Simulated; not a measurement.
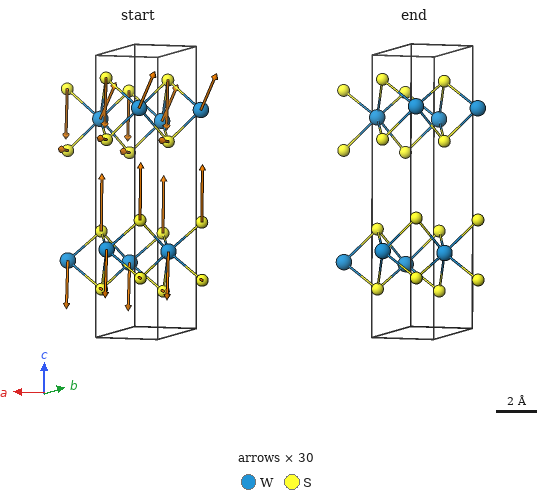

The structure of solid WS2 (set up in P1) before (left) and after (right) a relaxation, at one scale. The orange arrows give the displacements (the part carried along by the change of the cell is left out), 30 times their true length.

The picture is a ball-and-stick view of the cell of the calculation, reduced to other axes, repeated 2 × 2 × 1 with one cell outlined, seen from a free direction. Lengths and directions refer to the drawn axes.

Case: all atoms moved at random, sigma 0.05 Å for each component; relaxed back.

Method: DFT PBE, scalar-relativistic, plane waves, PAW. Settings: plane-wave cutoff 420 eV; k-point mesh 12 × 12 × 2; occupations gaussian; smearing width 0.05 eV; no spin polarisation; cell and atoms relaxed; force threshold 0.01 eV/Å; at most 80 steps.

**What changed between the two?**

The atom that moves furthest relative to the cell is an S atom (0.10 Å roughly along [−2 −3 −1]). By element the largest moves are S 0.10 Å, W 0.09 Å. The drawn cell changes as follows: a = b unchanged at 3.188 Å, c 14.775 → 14.789 Å (+0.1 %), α 90.0° → 89.7°, β 90.0° → 90.2°; the volume changes by +0.1 %. Near-neighbour distances that change, for instance: S–W 2.594 → 2.420 Å, S–W 2.288 → 2.420 Å, S–W 2.505 → 2.420 Å, S–W 2.339 → 2.420 Å. Among the angles between lasting bonds that change: S–W–S 88.2° → 82.4°, W–S–W 88.2° → 82.4°, S–W–S 87.0° → 82.4°. Within 0.06 Å the space group is P1 at the start and C2/m at the end; at a tighter tolerance it can be lower. Over 3 accepted moves (4 points after the start) the energy falls by 101 meV per atom. The largest force component goes from 4.7 to 0.0049 eV/Å. Pressure: 1.84 GPa at the start and −0.01 GPa at the end. The SCF was repeated once at an unchanged geometry on a basis and grid sized afresh for the cell, which shifted the energy by less than 0.05 meV per atom at most.

Limits of the set-up: without a dispersion correction the spacing of layers or molecules that only dispersion holds together is unreliable.

Cost: the PBE cell relaxation behind this (6 atoms in its input) took 9 min of wall time on one thread of Intel Xeon at 2.5 GHz (Skylake/Cascade Lake), with a peak memory of 0.73 GiB. Command: `dft run input.yaml --threads 1 --pin off --max-ram 2560MiB --backend cpu --events-out ev --progress --plain --runs-dir out`. The host was shared with other jobs. The program was a development build.
